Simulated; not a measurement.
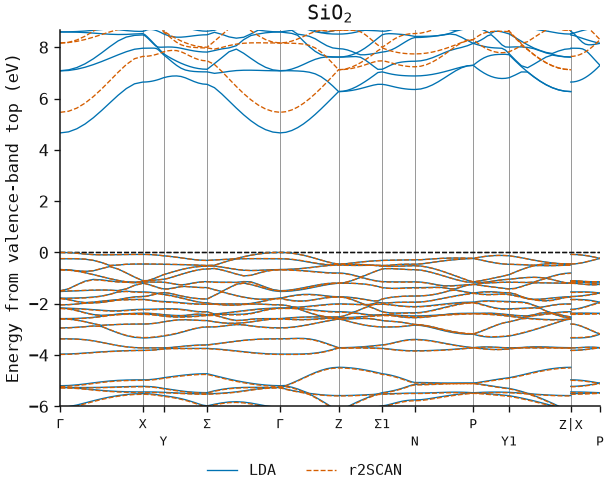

Band structures of SiO₂, space group I4_122 (No. 98), 12 atoms in the primitive cell (a = 5.676 Å, c = 11.320 Å (tetragonal axes)), by two methods on the same cell. Each is counted from its own valence-band top.

Q: What changes from one method to the other?

A: LDA gives a gap of 4.66 eV along the path and r2SCAN gives a gap of 5.46 eV along the path. Over the top 3 filled bands the two differ by under 0.01 eV on average.

Settings. LDA: built-in PAW, no spin polarisation, no spin-orbit coupling, 7×7×7 k mesh, 420 eV cutoff, Fermi-Dirac smearing of 0.05 eV. r2SCAN: built-in PAW, no spin polarisation, no spin-orbit coupling, 7×7×7 k mesh, 500 eV cutoff, Fermi-Dirac smearing of 0.05 eV.

In reduced coordinates of the cell that was run, X is (0, 0, 0.5), Y is (−0.126, 0.126, 0.5), Σ is (−0.313, 0.313, 0.313), Z is (0.5, 0.5, −0.5), Σ1 is (0.313, 0.687, −0.313), N is (0, 0.5, 0), P is (0.25, 0.25, 0.25) and Y1 is (0.5, 0.5, −0.126). Bands are joined in order of energy. The cell is at −4 GPa in r2SCAN and −6 GPa in LDA. The PAW data sets were made with another functional. LDA, GGA and most meta-GGA functionals understate gaps. The usual form of SiO2 is α-quartz.

Wall-clock times with 12 atoms in the input: LDA band structure, 57 s; r2SCAN band structure, 62 s. They ran on 4 threads of Arm Neoverse V2. The times give a sense of scale, and aren't a controlled comparison. The hosts were shared with other jobs. The program was a development build.
